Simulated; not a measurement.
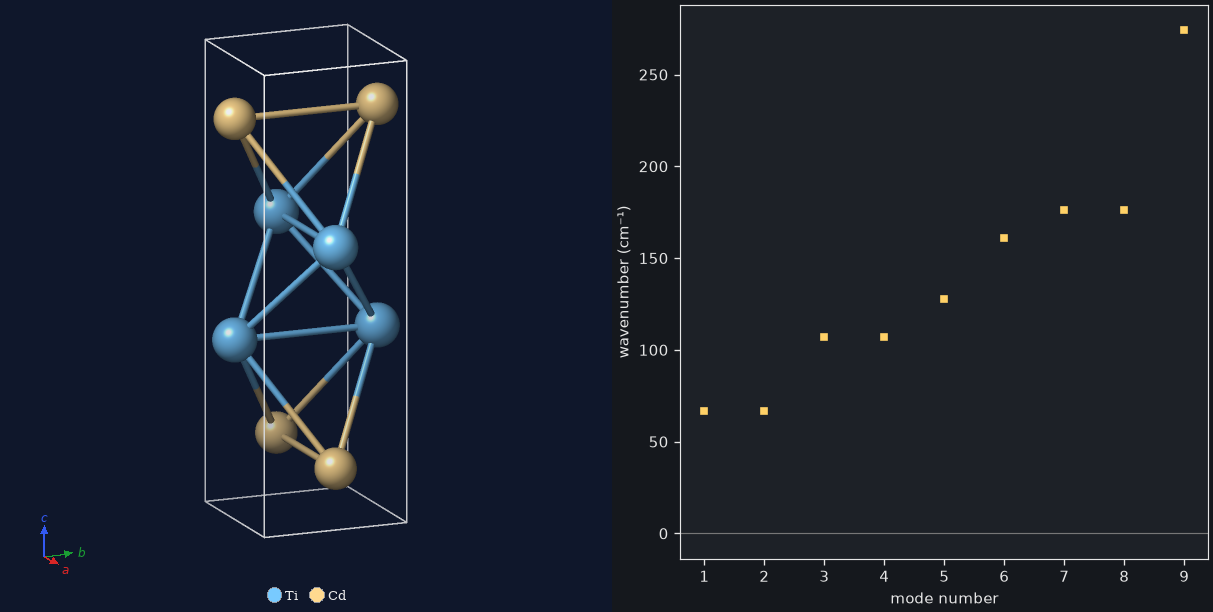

Plotted: zone-centre optical phonon frequencies (the three acoustic modes are left out) for TiCd, space group P4/nmm (No. 129). The conventional cell is drawn beside the plot.

Starting cell:
```cif
data_structure
_symmetry_space_group_name_H-M 'P 1'
_symmetry_Int_Tables_number 1
_cell_length_a 2.8286
_cell_length_b 2.8286
_cell_length_c 8.7544
_cell_angle_alpha 90.000
_cell_angle_beta 90.000
_cell_angle_gamma 90.000
_cell_volume 70.04
loop_
_atom_site_label
_atom_site_type_symbol
_atom_site_fract_x
_atom_site_fract_y
_atom_site_fract_z
_atom_site_occupancy
Ti1 Ti 0.00000 0.50000 0.61138 1
Ti2 Ti 0.50000 0.00000 0.38862 1
Cd1 Cd 0.00000 0.50000 0.13288 1
Cd2 Cd 0.50000 0.00000 0.86712 1
```

How it was computed, with an electronic-structure code: harmonic phonon frequencies at the zone centre with atoms at rest in the given cell, without the long-range term of polar modes, the three translations left out, imaginary frequencies are negative; plane waves with PAW datasets, Γ-centred k mesh. Level: LDA, no spin polarisation.

| setting | value |
| --- | --- |
| wave cutoff | 420 eV |
| k mesh | 14×14×6 |
| occupations | Fermi–Dirac |
| smearing width | 0.15 eV |
| pressure | 0 GPa |
| phonon method | linear response |

This calculation gives: highest mode 274.3 cm⁻¹ and lowest optical mode 66.7 cm⁻¹.

Now the cell is compressed by 1.8 % in volume, to 17.20 Å³/atom, with shape and atoms relaxed (pressure 2 GPa against 0). How do these quantities change?

The highest mode rises from 274.3 to 281.5 cm⁻¹ (+2.6 %) and the lowest optical mode rises from 66.7 to 70.2 cm⁻¹ (+5.2 %). The shift of the highest mode amounts to a Grüneisen parameter of 1.43.

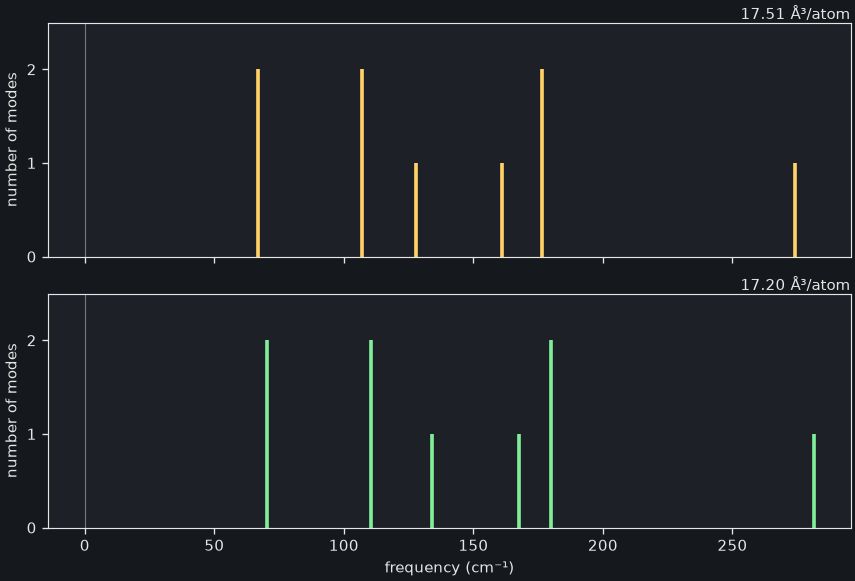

The two results together.

For both, limits of the calculation: metal sensitive to the k mesh.

Timing: of two timed runs behind this (LDA phonon), the shorter took 98 s of wall time and the longer 99 s, on one thread of AMD EPYC 9R45 (Zen 5). Launch command: `dft run input.yaml --threads 1 --pin off --max-ram 3072MiB --backend cpu --events-out ev --progress --plain --runs-dir out`. The hosts were shared, so the times are rough. The program was a development build.
